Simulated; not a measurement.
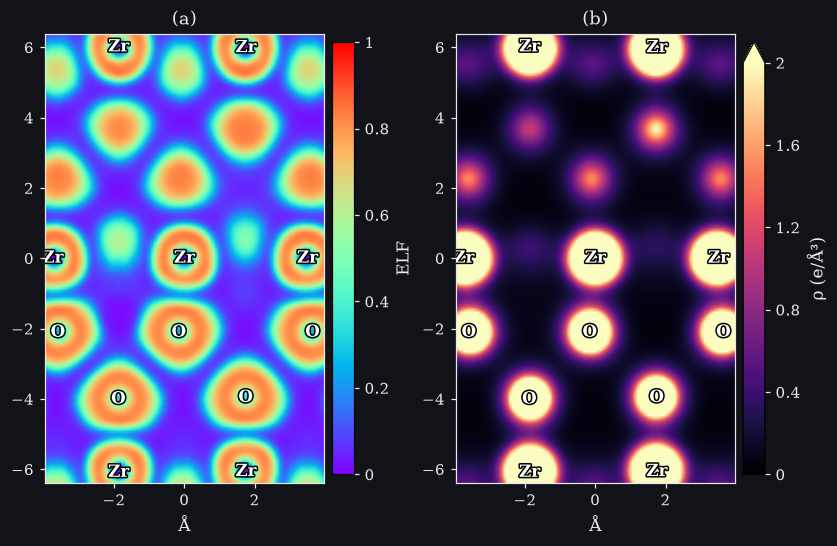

Figure. LiZr$_{8}$O$_{16}$ (cell with a defect). (a) electron localisation function; (b) valence charge density (pseudo) on the (011) plane of the calculation cell.

The program warned that a starting moment wasn't kept; spin-polarised, but the moments vanished.

Theory: DFT PBE, scalar-relativistic, plane waves, PAW.

Input

```
crystal:
  lattice:
    - [0.0, -7.2420009866, 0.0]
    - [-7.2420009866, 0.0, 0.0]
    - [3.6210004933, 3.6210004933, -5.2824377991]
  atoms:
    - { symbol: Zr, position: [0.0, 0.5, 0.0] }
    - { symbol: Zr, position: [0.5, 0.5, 0.0] }
    - { symbol: Zr, position: [0.0, 1.0, 0.0] }
    - { symbol: Zr, position: [0.5, 1.0, 0.0] }
    - { symbol: Zr, position: [0.0, 0.0, 0.5] }
    - { symbol: Zr, position: [0.5, 0.0, 0.5] }
    - { symbol: Zr, position: [0.0, 0.5, 0.5] }
    - { symbol: Zr, position: [0.5, 0.5, 0.5] }
    - { symbol: O, position: [0.0964053096, 0.8464053096, 0.6928106193] }
    - { symbol: O, position: [0.5964053096, 0.8464053096, 0.6928106193] }
    - { symbol: O, position: [0.0964053096, 0.3464053096, 0.6928106193] }
    - { symbol: O, position: [0.5964053096, 0.3464053096, 0.6928106193] }
    - { symbol: O, position: [0.8464053096, 0.0964053096, 0.1928106193] }
    - { symbol: O, position: [0.3464053096, 0.0964053096, 0.1928106193] }
    - { symbol: O, position: [0.8464053096, 0.5964053096, 0.1928106193] }
    - { symbol: O, position: [0.3464053096, 0.5964053096, 0.1928106193] }
    - { symbol: O, position: [0.6535946904, 0.9035946904, 0.3071893807] }
    - { symbol: O, position: [0.1535946904, 0.9035946904, 0.3071893807] }
    - { symbol: O, position: [0.6535946904, 0.4035946904, 0.3071893807] }
    - { symbol: O, position: [0.1535946904, 0.4035946904, 0.3071893807] }
    - { symbol: O, position: [0.4035946904, 0.1535946904, 0.8071893807] }
    - { symbol: O, position: [0.9035946904, 0.1535946904, 0.8071893807] }
    - { symbol: O, position: [0.4035946904, 0.6535946904, 0.8071893807] }
    - { symbol: O, position: [0.9035946904, 0.6535946904, 0.8071893807] }
    - { symbol: Li, position: [0.7548501986, 0.7615531407, 0.5101753957], spin: 1.0 }
basis:
  ecutwfc: 420
  xc_grid: 2
kpoints:
  mp_grid: { grid: [2, 2, 2], shift: [0.0, 0.0, 0.0] }
hamiltonian:
  xc: pbe
scf:
  occupations: { method: gaussian, width: 0.02 }
output:
  forces: true
  stress: false
  eigenvalues: true
  populations: true
  write_density: true
  write_potential: true
  elf: true
  volumetric_format: npy
magnetization:
  spin_polarized: true
relax:
  adjacent_minimum: "off"
  f_tol: 0.02
  max_steps: 60
```

Launched as:

```sh
dft run input.yaml --threads 4 --pin off --max-ram 8192MiB --backend cpu --events-out ev --progress --plain --runs-dir out
```

The fields are those of the relaxed geometry.

**Interpret the plot.**

Atoms in the plane: Zr and O. Atoms just off the plane (O, 0.6 Å away and Li, 0.8 Å away) can leave unmarked features too. Zr–O (2.09 Å): ρ at the midpoint is about 0.7 e/Å³; the ELF peaks at about 0.85 in the valence shell of O, 0.6 Å from its nucleus, and drops to about 0.25 between the two atoms; no shared electron pair shows on this line. Zr–O (2.11 Å): the density is about 0.65 e/Å³ at the midpoint; the ELF peaks at about 0.85 in the valence shell of O, 0.6 Å from its nucleus, and drops to about 0.20 between the two atoms; no shared electron pair shows on this line. Between the atoms the lowest density in this plane is 0.04 e/Å³. The features right at Zr lie inside the PAW spheres, where the map follows smoothed inner orbitals and isn't to be read closely.

**Metal or insulator at this level of theory?**

It has no gap at the Fermi level in this calculation.

Timing: a run of the PBE relaxation behind this (25 atoms in its input) took 1.8 min on 4 threads of Arm Neoverse V2, with a peak memory of 1.3 GiB. The host was shared, and the program was a development build.
